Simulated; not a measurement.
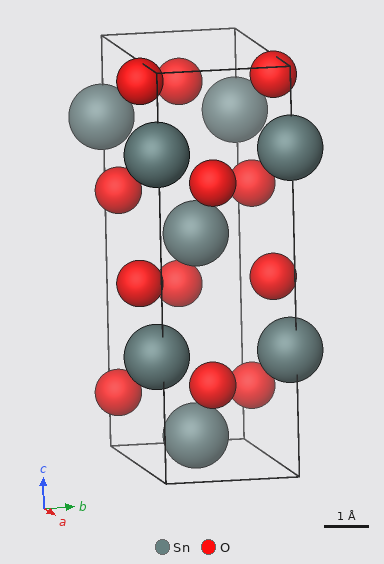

The figure gives a spheres-only picture of the atoms, viewed slightly off an axis. The lines enclose the conventional unit cell; boundary atoms appear with their images.

SnO2, space group Pm (No. 6), a = 4.76 Å, b = 3.20 Å, c = 9.55 Å, α = 90.00°, β = 94.76°, γ = 90.00°.

Results below were computed with DFT r2SCAN, scalar-relativistic, plane waves, PAW; the settings were a plane-wave cutoff of 500 eV, k-points about 0.25 Å⁻¹ apart, Gaussian smearing of 0.05 eV, no spin polarisation.

> Is it conducting or gapped at this level?

A semiconductor at this level, with a gap of 0.24 eV on the k-mesh (the true edges may lie between mesh points, so the gap can be somewhat smaller).

> What is the computed pressure?

The computed pressure is 9.9 GPa (compressed: it would expand). The stress isn't hydrostatic: its largest component is 27.3 GPa in size.

Starting structure: a structure listed in the Materials Project. The cell was then strained or its atoms displaced on purpose. It was the input of a calculation with the program.

At this level of theory the run's own cell isn't at rest (compressed, at 10 GPa and forces up to 21.0 eV/Å), so its distances can differ from those at equilibrium, the more so the softer the solid.

Time and hardware: the r2SCAN single point behind this (12 atoms in its input) needed 36 s on 2 threads of Intel Xeon 6975P-C (Granite Rapids), with a peak memory of 0.9 GiB. Command: `dft run input.yaml --threads 2 --pin off --max-ram 5120MiB --backend cpu --events-out ev --progress --plain --runs-dir out`. The host was shared, and the program was a development build.
